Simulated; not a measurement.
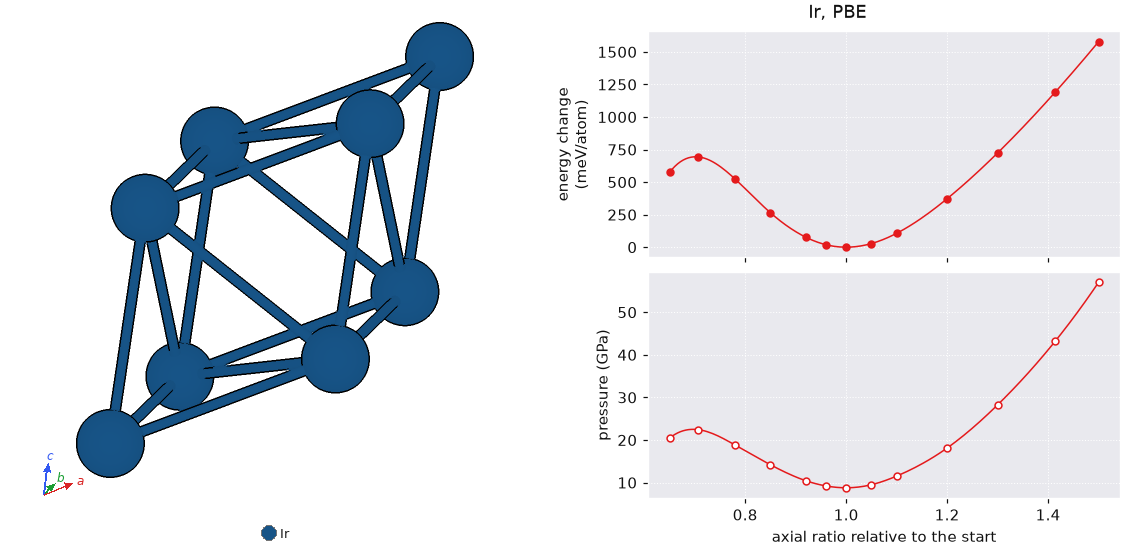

The figure shows the energy change and pressure against relative axial ratio for Ir, space group Fm-3m (No. 225). The cell is drawn beside the plot.

Structure:
```yaml
crystal:
  lattice:
    - [0.00000, 1.91970, 1.91970]
    - [1.91970, 0.00000, 1.91970]
    - [1.91970, 1.91970, 0.00000]
  atoms:
    - { symbol: Ir, position: [0.00000, 0.00000, 0.00000] }
```

Calculation: deformation of a crystal at fixed volume, lengths along the axis scaled against those across it, fractional coordinates fixed, by plane-wave density functional theory with PAW datasets, free energies less that of the undisturbed cell, pressure positive in compression; scalar-relativistic. Level: PBE, no spin polarisation.

wave cutoff 300 eV; k mesh 24×24×24; occupations Gaussian; smearing width 0.15 eV; k shift (0, 0, 0) (mesh steps); start as given; path tetragonal; axis direction (0, 0, 1) (Cartesian unit vector).

> At which relative axial ratio is the energy change least?

The lowest computed point is at relative axial ratio 1.000 (0 meV/atom); the curve passes over a maximum at 0.707 (693 meV/atom) and turns down again towards the edge of the range.

> What does the pressure do across the range?

It goes from 20.4 GPa at relative axial ratio 0.650 to 57.0 GPa at 1.500, not monotonically, with a low of 8.8 GPa at 1.000.

Limits of the calculation: cutoff under the advised one; reference crystal is not relaxed.

The computed values:

```json
{"axial ratio relative to the start": "0.650", "energy change (meV/atom)": "574", "pressure (GPa)": "20.4"}
{"axial ratio relative to the start": "0.707", "energy change (meV/atom)": "693", "pressure (GPa)": "22.4"}
{"axial ratio relative to the start": "0.780", "energy change (meV/atom)": "523", "pressure (GPa)": "18.8"}
{"axial ratio relative to the start": "0.850", "energy change (meV/atom)": "264", "pressure (GPa)": "14.2"}
{"axial ratio relative to the start": "0.920", "energy change (meV/atom)": "77", "pressure (GPa)": "10.4"}
{"axial ratio relative to the start": "0.960", "energy change (meV/atom)": "19", "pressure (GPa)": "9.2"}
{"axial ratio relative to the start": "1.000", "energy change (meV/atom)": "0", "pressure (GPa)": "8.8"}
{"axial ratio relative to the start": "1.050", "energy change (meV/atom)": "28", "pressure (GPa)": "9.5"}
{"axial ratio relative to the start": "1.100", "energy change (meV/atom)": "107", "pressure (GPa)": "11.5"}
{"axial ratio relative to the start": "1.200", "energy change (meV/atom)": "373", "pressure (GPa)": "18.1"}
{"axial ratio relative to the start": "1.300", "energy change (meV/atom)": "724", "pressure (GPa)": "28.3"}
{"axial ratio relative to the start": "1.414", "energy change (meV/atom)": "1191", "pressure (GPa)": "43.2"}
{"axial ratio relative to the start": "1.500", "energy change (meV/atom)": "1579", "pressure (GPa)": "57.0"}
```

Cost: 13 of the runs behind this (PBE single point) took 7 to 16 s of wall time each (median 11 s), on one thread of Intel Xeon Platinum 8259CL (Skylake/Cascade Lake). Launch command: `dft run input.yaml --threads 1 --pin off --max-ram 2560MiB --backend cpu --events-out ev --progress --plain --runs-dir out`. The hosts were shared, so the times are rough. The program was a development build.
